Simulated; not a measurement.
MgGa15P16: geometry relaxation (part 3 of 3)

The same run, continued: MgGa15P16 (defect cell, 32 atoms in the cell); DFT PBE, scalar-relativistic, plane waves, PAW, spin-polarised; cutoff 420 eV, 2×2×2 k-mesh, Gaussian smearing of 0.02 eV, collinear spins. The structure derives from a Materials Project entry. It belongs to a series of runs on one base structure; here: Mg_Ga, charge +0, atoms relaxed at the host's cell.

## Output, continued
```
--- Relaxed structure (4 steps of the walk, 4 accepted, 0 SCFs on fresh bases) ---
  F+E_penalty+E_count = -70772.68374533 eV   max|allowed force component| = 1.142e-2 eV/Å
  atoms:
    - { symbol: Mg, position: [0.25, 0.5, 0.25000000000000006] }
    - { symbol: Ga, position: [0.5025297051703865, 0.5, -0.000214051390253488] }
    - { symbol: Ga, position: [0.2500000000000001, 0.7525297051703866, -0.00021405139025354458] }
    - { symbol: Ga, position: [0.75, 0.5000000000000001, 0.75] }
    - { symbol: Ga, position: [0.5002140513902537, 0.7502140513902535, 0.7527437565606401] }
    - { symbol: Ga, position: [0.2500000000000001, 0.0, 0.7500000000000001] }
    - { symbol: Ga, position: [-0.000214051390253488, 0.5000000000000001, 0.5025297051703866] }
    - { symbol: Ga, position: [0.7527437565606401, 0.7502140513902534, 0.5002140513902535] }
    - { symbol: Ga, position: [0.5002140513902535, 0.0027437565606400448, 0.5002140513902535] }
    - { symbol: Ga, position: [0.25000000000000006, 0.24978594860974654, 0.5025297051703866] }
    - { symbol: Ga, position: [-0.00021405139025354458, 0.7525297051703866, 0.2500000000000001] }
    - { symbol: Ga, position: [0.7500000000000001, 0.0, 0.2500000000000001] }
    - { symbol: Ga, position: [0.5025297051703865, 0.24978594860974648, 0.25000000000000006] }
    - { symbol: Ga, position: [-0.002529705170386557, -0.0027437565606400448, -0.0025297051703865566] }
    - { symbol: Ga, position: [0.7472562434393599, 0.24747029482961347, -0.0025297051703865314] }
    - { symbol: Ga, position: [-0.0025297051703865314, 0.24747029482961347, 0.7472562434393599] }
    - { symbol: P, position: [-0.011725324416686486, 0.23827467558331353, -0.011725324416686486] }
    - { symbol: P, position: [0.25000000000000006, 0.24933640262928886, 0.7517989678742788] }
    - { symbol: P, position: [-0.0006635973707111442, 0.5000000000000001, 0.7517989678742789] }
    - { symbol: P, position: [0.5006635973707112, 0.2524625652449899, 0.5006635973707112] }
    - { symbol: P, position: [0.25, 0.5, 0.5117253244166865] }
    - { symbol: P, position: [0.0024625652449898894, 0.7506635973707113, 0.5006635973707113] }
    - { symbol: P, position: [0.7517989678742788, 0.24933640262928888, 0.2500000000000001] }
    - { symbol: P, position: [0.5117253244166865, 0.5, 0.25] }
    - { symbol: P, position: [0.25, 0.7617253244166865, 0.25] }
    - { symbol: P, position: [-0.0006635973707111165, 0.0017989678742787452, 0.25] }
    - { symbol: P, position: [0.7517989678742789, 0.5000000000000001, -0.0006635973707111442] }
    - { symbol: P, position: [0.5006635973707113, 0.7506635973707113, 0.0024625652449898894] }
    - { symbol: P, position: [0.25, 0.0017989678742787452, -0.0006635973707111165] }
    - { symbol: P, position: [0.7482010321257213, 0.7475374347550101, 0.7482010321257213] }
    - { symbol: P, position: [0.4975374347550102, -0.001798967874278759, 0.7482010321257213] }
    - { symbol: P, position: [0.7482010321257213, -0.001798967874278759, 0.4975374347550102] }
--- Löwdin populations: 32 sites ---
  site symbol       q [e]    m [muB]
     0     Mg      8.6082    -0.0018
     1     Ga     12.9514     0.0005
     2     Ga     12.9514     0.0005
     3     Ga     12.9522     0.0018
     4     Ga     12.9514     0.0005
     5     Ga     12.9522     0.0018
     6     Ga     12.9514     0.0005
     7     Ga     12.9514     0.0005
     8     Ga     12.9514     0.0005
     9     Ga     12.9514     0.0005
    10     Ga     12.9514     0.0005
    11     Ga     12.9522     0.0018
    12     Ga     12.9514     0.0005
    13     Ga     12.9514     0.0005
    14     Ga     12.9514     0.0005
    15     Ga     12.9514     0.0005
    16      P      5.3139     0.0694
    17      P      4.9978     0.0174
    18      P      4.9978     0.0174
    19      P      4.9978     0.0174
    20      P      5.3139     0.0694
    21      P      4.9978     0.0174
    22      P      4.9978     0.0174
    23      P      5.3139     0.0694
    24      P      5.3139     0.0694
    25      P      4.9978     0.0174
    26      P      4.9978     0.0174
    27      P      4.9978     0.0174
    28      P      4.9978     0.0174
    29      P      4.9978     0.0174
    30      P      4.9978     0.0174
    31      P      4.9978     0.0174
  spilling = 0.003122 (of n_electrons = 285.000000)
```

## File populations.tsv
```
# site	symbol	l	j	q_up	q_dn
# orbitals = lowdin
# n_electrons = 285.000000
# spilling = 0.003122
0	Mg	0_2S	-	0.997410	0.997406
0	Mg	0_3S	-	0.305855	0.307720
0	Mg	1_2P	-	2.999896	2.999876
1	Ga	0_4S	-	0.545820	0.546718
1	Ga	1_4P	-	0.937602	0.936468
1	Ga	2_3D	-	4.992524	4.992240
2	Ga	0_4S	-	0.545820	0.546718
2	Ga	1_4P	-	0.937602	0.936468
2	Ga	2_3D	-	4.992524	4.992240
3	Ga	0_4S	-	0.544692	0.545161
3	Ga	1_4P	-	0.939985	0.937904
3	Ga	2_3D	-	4.992291	4.992146
4	Ga	0_4S	-	0.545820	0.546718
4	Ga	1_4P	-	0.937602	0.936468
4	Ga	2_3D	-	4.992524	4.992240
5	Ga	0_4S	-	0.544692	0.545161
5	Ga	1_4P	-	0.939985	0.937904
5	Ga	2_3D	-	4.992291	4.992146
6	Ga	0_4S	-	0.545820	0.546718
6	Ga	1_4P	-	0.937602	0.936468
6	Ga	2_3D	-	4.992524	4.992240
7	Ga	0_4S	-	0.545820	0.546718
7	Ga	1_4P	-	0.937602	0.936468
7	Ga	2_3D	-	4.992524	4.992240
8	Ga	0_4S	-	0.545820	0.546718
8	Ga	1_4P	-	0.937602	0.936468
8	Ga	2_3D	-	4.992524	4.992240
9	Ga	0_4S	-	0.545820	0.546718
9	Ga	1_4P	-	0.937602	0.936468
9	Ga	2_3D	-	4.992524	4.992240
10	Ga	0_4S	-	0.545820	0.546718
10	Ga	1_4P	-	0.937602	0.936468
10	Ga	2_3D	-	4.992524	4.992240
11	Ga	0_4S	-	0.544692	0.545161
11	Ga	1_4P	-	0.939985	0.937904
11	Ga	2_3D	-	4.992291	4.992146
12	Ga	0_4S	-	0.545820	0.546718
12	Ga	1_4P	-	0.937602	0.936468
12	Ga	2_3D	-	4.992524	4.992240
13	Ga	0_4S	-	0.545820	0.546718
13	Ga	1_4P	-	0.937602	0.936468
13	Ga	2_3D	-	4.992524	4.992240
14	Ga	0_4S	-	0.545820	0.546718
14	Ga	1_4P	-	0.937602	0.936468
14	Ga	2_3D	-	4.992524	4.992240
15	Ga	0_4S	-	0.545820	0.546718
15	Ga	1_4P	-	0.937602	0.936468
15	Ga	2_3D	-	4.992524	4.992240
16	P	0_3S	-	0.711398	0.709890
16	P	1_3P	-	1.980290	1.912355
17	P	0_3S	-	0.674030	0.673857
17	P	1_3P	-	1.833572	1.816328
18	P	0_3S	-	0.674030	0.673857
18	P	1_3P	-	1.833572	1.816328
19	P	0_3S	-	0.674030	0.673857
19	P	1_3P	-	1.833572	1.816328
20	P	0_3S	-	0.711398	0.709890
20	P	1_3P	-	1.980290	1.912355
21	P	0_3S	-	0.674030	0.673857
21	P	1_3P	-	1.833572	1.816328
22	P	0_3S	-	0.674030	0.673857
22	P	1_3P	-	1.833572	1.816328
23	P	0_3S	-	0.711398	0.709890
23	P	1_3P	-	1.980290	1.912355
24	P	0_3S	-	0.711398	0.709890
24	P	1_3P	-	1.980290	1.912355
25	P	0_3S	-	0.674030	0.673857
25	P	1_3P	-	1.833572	1.816328
26	P	0_3S	-	0.674030	0.673857
26	P	1_3P	-	1.833572	1.816328
27	P	0_3S	-	0.674030	0.673857
27	P	1_3P	-	1.833572	1.816328
28	P	0_3S	-	0.674030	0.673857
28	P	1_3P	-	1.833572	1.816328
29	P	0_3S	-	0.674030	0.673857
29	P	1_3P	-	1.833572	1.816328
30	P	0_3S	-	0.674030	0.673857
30	P	1_3P	-	1.833572	1.816328
31	P	0_3S	-	0.674030	0.673857
31	P	1_3P	-	1.833572	1.816328
```

## Trajectory as extended XYZ (Å, eV, eV/Å), 3 of the 4 frames kept, from step=1 to step=4
```
32
Lattice="-5.5051 -5.5051 5.5051 5.5051 5.5051 5.5051 -5.5051 5.5051 -5.5051" Properties=species:S:1:pos:R:3:forces:R:3 step=1 energy=-70772.43193
Mg    0.0000    2.7526    2.7526    0.0000   0.0000   0.0000
Ga    0.0000    0.0000    5.5051   -0.0906   0.0555  -0.0555
Ga    2.7526    2.7526    5.5051   -0.0555   0.0906  -0.0555
Ga   -5.5051    2.7526    2.7526    0.0000   0.0000   0.0000
Ga   -2.7526    5.5051    2.7526    0.0555  -0.0555  -0.0906
Ga   -5.5051    2.7526   -2.7526    0.0000   0.0000   0.0000
Ga    0.0000    5.5051    0.0000   -0.0906  -0.0555   0.0555
Ga   -2.7526    2.7526    5.5051    0.0555  -0.0906  -0.0555
Ga   -5.5051    0.0000    0.0000    0.0906  -0.0555  -0.0555
Ga   -2.7526    2.7526    0.0000    0.0555   0.0906   0.0555
Ga    2.7526    5.5051    2.7526   -0.0555  -0.0555   0.0906
Ga   -5.5051   -2.7526    2.7526    0.0000   0.0000   0.0000
Ga   -2.7526    0.0000    2.7526    0.0555   0.0555   0.0906
Ga    0.0000    0.0000    0.0000    0.0906   0.0555   0.0555
Ga   -2.7526   -2.7526    5.5051   -0.0555  -0.0906   0.0555
Ga   -2.7526    5.5051   -2.7526   -0.0555   0.0555  -0.0906
P     1.3763    1.3763    1.3763    0.6672  -0.6672  -0.6672
P    -4.1288    4.1288   -1.3763   -0.0474  -0.0097  -0.0474
P    -1.3763    6.8814   -1.3763    0.0097   0.0474  -0.0474
P    -4.1288    1.3763    1.3763   -0.0097   0.0474   0.0474
P    -1.3763    4.1288    1.3763   -0.6672   0.6672  -0.6672
P     1.3763    6.8814    1.3763   -0.0474   0.0097   0.0474
P    -4.1288   -1.3763    4.1288   -0.0474  -0.0474  -0.0097
P    -1.3763    1.3763    4.1288   -0.6672  -0.6672   0.6672
P     1.3763    4.1288    4.1288    0.6672   0.6672   0.6672
P    -1.3763    1.3763   -1.3763    0.0474   0.0474  -0.0097
P    -1.3763   -1.3763    6.8814    0.0097  -0.0474   0.0474
P     1.3763    1.3763    6.8814   -0.0474   0.0474   0.0097
P    -1.3763   -1.3763    1.3763    0.0474  -0.0097   0.0474
P    -4.1288    4.1288    4.1288   -0.0097  -0.0474  -0.0474
P    -6.8814    1.3763   -1.3763    0.0474   0.0097  -0.0474
P    -6.8814   -1.3763    1.3763    0.0474  -0.0474   0.0097
32
Lattice="-5.5051 -5.5051 5.5051 5.5051 5.5051 5.5051 -5.5051 5.5051 -5.5051" Properties=species:S:1:pos:R:3:forces:R:3 step=3 energy=-70772.68375
Mg    0.0000    2.7526    2.7526    0.0000   0.0000   0.0000
Ga   -0.0127   -0.0151    5.5202    0.0044   0.0080  -0.0080
Ga    2.7677    2.7653    5.5202   -0.0080  -0.0044  -0.0080
Ga   -5.5051    2.7526    2.7526    0.0000   0.0000   0.0000
Ga   -2.7677    5.5202    2.7398    0.0080  -0.0080   0.0044
Ga   -5.5051    2.7526   -2.7526    0.0000   0.0000   0.0000
Ga   -0.0127    5.5202   -0.0151    0.0044  -0.0080   0.0080
Ga   -2.7677    2.7398    5.5202    0.0080   0.0044  -0.0080
Ga   -5.4924    0.0151    0.0151   -0.0044  -0.0080  -0.0080
Ga   -2.7677    2.7653   -0.0151    0.0080  -0.0044   0.0080
Ga    2.7677    5.5202    2.7653   -0.0080  -0.0080  -0.0044
Ga   -5.5051   -2.7526    2.7526    0.0000   0.0000   0.0000
Ga   -2.7677   -0.0151    2.7653    0.0080   0.0080  -0.0044
Ga    0.0127   -0.0151   -0.0151   -0.0044   0.0080   0.0080
Ga   -2.7375   -2.7653    5.4900   -0.0080   0.0044   0.0080
Ga   -2.7375    5.4900   -2.7653   -0.0080   0.0080   0.0044
P     1.4408    1.3117    1.3117    0.0038  -0.0038  -0.0038
P    -4.1424    4.1351   -1.3898   -0.0055   0.0115  -0.0055
P    -1.3825    6.8950   -1.3898   -0.0115   0.0055  -0.0055
P    -4.1226    1.3898    1.3898    0.0115   0.0055   0.0055
P    -1.4408    4.1934    1.3117   -0.0038   0.0038  -0.0038
P     1.3627    6.8751    1.3898   -0.0055  -0.0115   0.0055
P    -4.1424   -1.3898    4.1351   -0.0055  -0.0055   0.0115
P    -1.4408    1.3117    4.1934   -0.0038  -0.0038   0.0038
P     1.4408    4.1934    4.1934    0.0038   0.0038   0.0038
P    -1.3627    1.3898   -1.3700    0.0055   0.0055   0.0115
P    -1.3825   -1.3898    6.8950   -0.0115  -0.0055   0.0055
P     1.3627    1.3898    6.8751   -0.0055   0.0055  -0.0115
P    -1.3627   -1.3700    1.3898    0.0055   0.0115   0.0055
P    -4.1226    4.1153    4.1153    0.0115  -0.0055  -0.0055
P    -6.8678    1.3700   -1.3898    0.0055  -0.0115  -0.0055
P    -6.8678   -1.3898    1.3700    0.0055  -0.0055  -0.0115
32
Lattice="-5.5051 -5.5051 5.5051 5.5051 5.5051 5.5051 -5.5051 5.5051 -5.5051" Properties=species:S:1:pos:R:3:forces:R:3 step=4 energy=-70772.68375
Mg    0.0000    2.7526    2.7526    0.0000   0.0000   0.0000
Ga   -0.0127   -0.0151    5.5202    0.0044   0.0080  -0.0080
Ga    2.7677    2.7653    5.5202   -0.0080  -0.0044  -0.0080
Ga   -5.5051    2.7526    2.7526    0.0000   0.0000   0.0000
Ga   -2.7677    5.5202    2.7398    0.0080  -0.0080   0.0044
Ga   -5.5051    2.7526   -2.7526    0.0000   0.0000   0.0000
Ga   -0.0127    5.5202   -0.0151    0.0044  -0.0080   0.0080
Ga   -2.7677    2.7398    5.5202    0.0080   0.0044  -0.0080
Ga   -5.4924    0.0151    0.0151   -0.0044  -0.0080  -0.0080
Ga   -2.7677    2.7653   -0.0151    0.0080  -0.0044   0.0080
Ga    2.7677    5.5202    2.7653   -0.0080  -0.0080  -0.0044
Ga   -5.5051   -2.7526    2.7526    0.0000   0.0000   0.0000
Ga   -2.7677   -0.0151    2.7653    0.0080   0.0080  -0.0044
Ga    0.0127   -0.0151   -0.0151   -0.0044   0.0080   0.0080
Ga   -2.7375   -2.7653    5.4900   -0.0080   0.0044   0.0080
Ga   -2.7375    5.4900   -2.7653   -0.0080   0.0080   0.0044
P     1.4408    1.3117    1.3117    0.0038  -0.0038  -0.0038
P    -4.1424    4.1351   -1.3898   -0.0055   0.0114  -0.0055
P    -1.3825    6.8950   -1.3898   -0.0114   0.0055  -0.0055
P    -4.1226    1.3898    1.3898    0.0114   0.0055   0.0055
P    -1.4408    4.1934    1.3117   -0.0038   0.0038  -0.0038
P     1.3627    6.8751    1.3898   -0.0055  -0.0114   0.0055
P    -4.1424   -1.3898    4.1351   -0.0055  -0.0055   0.0114
P    -1.4408    1.3117    4.1934   -0.0038  -0.0038   0.0038
P     1.4408    4.1934    4.1934    0.0038   0.0038   0.0038
P    -1.3627    1.3898   -1.3700    0.0055   0.0055   0.0114
P    -1.3825   -1.3898    6.8950   -0.0114  -0.0055   0.0055
P     1.3627    1.3898    6.8751   -0.0055   0.0055  -0.0114
P    -1.3627   -1.3700    1.3898    0.0055   0.0114   0.0055
P    -4.1226    4.1153    4.1153    0.0114  -0.0055  -0.0055
P    -6.8678    1.3700   -1.3898    0.0055  -0.0114  -0.0055
P    -6.8678   -1.3898    1.3700    0.0055  -0.0055  -0.0114
```

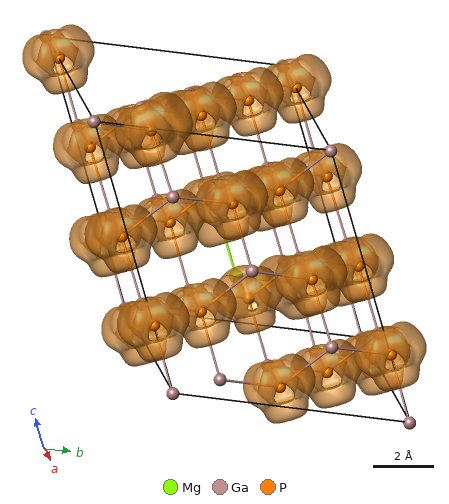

**Figure 1.** Isosurface of the electron localisation function at 0.75 (orange), seen at an oblique angle. Only the valence region is drawn (cores and ρ < 0.01 e/Å³ removed). Sticks mark near contacts. The outline is the calculation cell. Profiles from the grid: Ga–P (2.36 Å): the ELF peaks at about 0.90 between the atoms, which marks localised, shared-pair bonding. Mg–P (2.50 Å): the ELF is about 0.90 at the midpoint. The fields are those of the smooth PAW valence density.

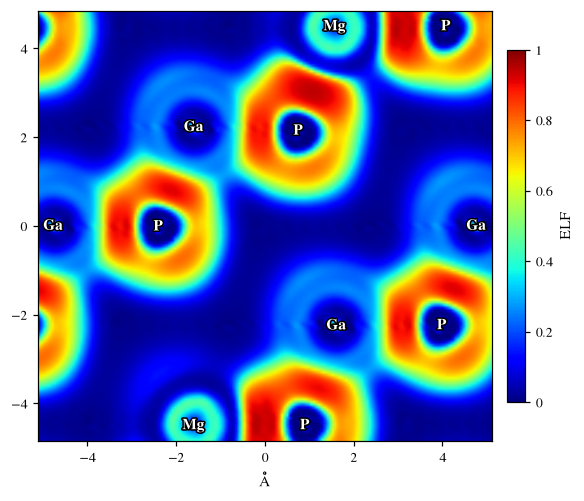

**Figure 2.** Electron localisation function on the (11̄0) plane of the calculation cell. Atoms in the plane: Mg, Ga and P. Ga–P (2.36 Å): the ELF is about 0.75 at the midpoint. Mg–P (2.50 Å): the ELF is about 0.90 at the midpoint. The strong features right at Ga lie inside the PAW spheres (semicore, d or f shells) and say nothing about bonding.

## Key numbers

| quantity | value |
| --- | --- |
| outcome | converged |
| electrons treated | 285 |
| free energy | −70772.6837 eV |
| Fermi energy | 6.189 eV |
| gap on the k-point mesh | none (metallic) |
| net moment of the cell | 0.51 μB |
| integrated absolute moment | 0.52 μB |
| final volume | 667.36 Å³ |
| largest force (length of the vector) at the end | 0.014 eV/Å |
| wall time | 98 s (CPU time 13 min) |
| peak memory | 2.4 GiB |

Hardware used: 8 threads of Arm Neoverse N1. The machine was shared with other jobs. The program was a development build.
